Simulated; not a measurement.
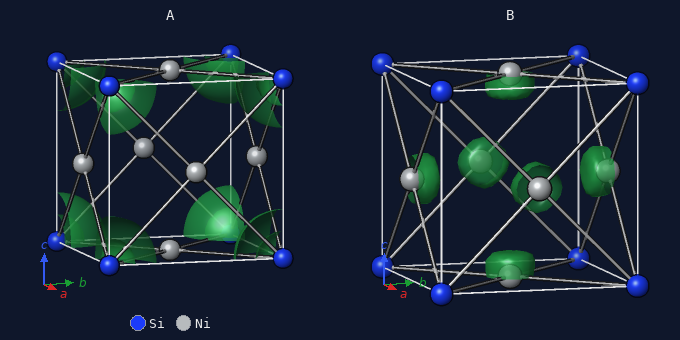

SiNi$_{3}$: densities of the states in two energy windows, as isosurfaces (each at a level of its own) in the conventional cell.

Space group Pm-3m; the calculation finds a residual pressure of about −14 GPa at this fixed cell; spin-polarised. So large a residual pressure suggests that the database cell is idealised or belongs to other conditions.

Computed with DFT PBEsol, scalar-relativistic, plane waves, PAW.

The plotted fields are those of the smooth pseudo-waves, so they aren't physical inside the PAW spheres.

### Match the panels to the energy ranges (zero at the Fermi level): −11.8 to −7.9 eV and −0.25 to +0.25 eV.

Panel A: −11.8 to −7.9 eV, a separate group of bands, mainly Si 3s (55 %), Ni 4s (30 %) and Ni 3d (10 %).
Panel B: −0.25 to +0.25 eV, the states at the Fermi level, mainly Ni 3d (over 95 %).
The characters are Löwdin shares on a minimal set of atomic orbitals.

Of two timed runs behind this (inputs of 4 atoms), the shorter took 14 s of wall time and the longer 26 s, on 2 threads of AMD EPYC 7R43 (Zen 3). The hosts were shared, and the program was a development build.
